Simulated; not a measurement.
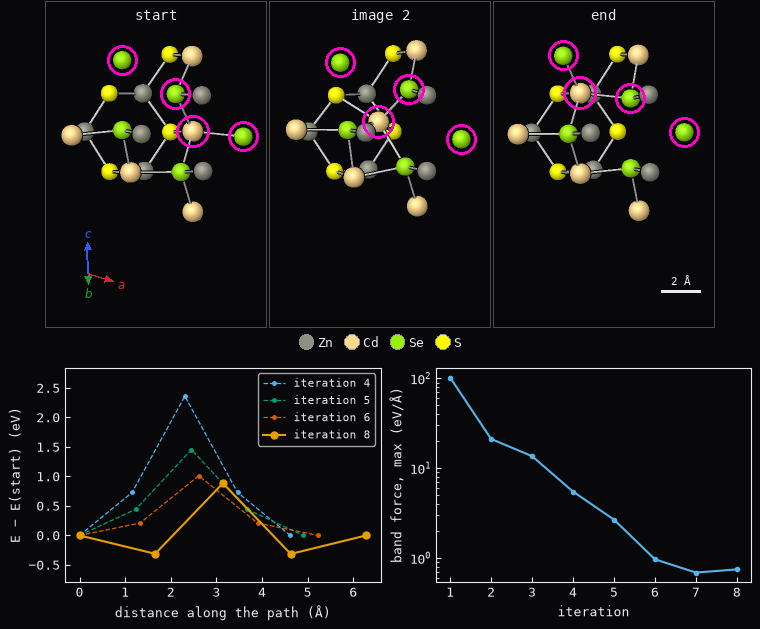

A nudged-elastic-band calculation for a defect cell of composition Zn$_{4}$Cd$_{3}$Se$_{4}$S$_{4}$ with a Cd vacancy (15 atoms in the cell). Images are numbered from 0 (start) to 4 (end). The plot follows the band through its iterations. A ball-and-stick model of the atoms within 5.0 Å of the middle of the path, seen from a free direction. The atoms that move most are ringed. Bonds to atoms that aren't drawn are left out.

All numbers below come from DFT PBE, scalar-relativistic, plane waves, PAW. Run with plane-wave cutoff 420 eV; k-point mesh 4 × 4 × 4; Gaussian smearing 0.05 eV; 3 movable images; no climbing image; force threshold 0.05 eV/Å; iteration limit 60.

**Judge this run.**

The result isn't final. The run hit its time limit after 8 iterations, unconverged. The largest component of the band force went from 100 to 0.75 eV/Å. The barrier read from it is provisional: over the last two iterations the highest image moved from 1.01 eV to 0.88 eV. The first iteration put the highest image at 33.93 eV. Relative to the start the highest point is image 2 at +0.88 eV and the end lies at 0.00 eV, but the profile dips to −0.31 eV at image 3 on the way, so there may be an intermediate minimum, or an end is no minimum.

Limits of the set-up: the periodic images lie only 8.0 Å apart, so the values are limited by the cell's size.

The run took 25 min on 4 threads of Arm Neoverse V2, with other jobs on the host, peak memory 4.9 GiB.
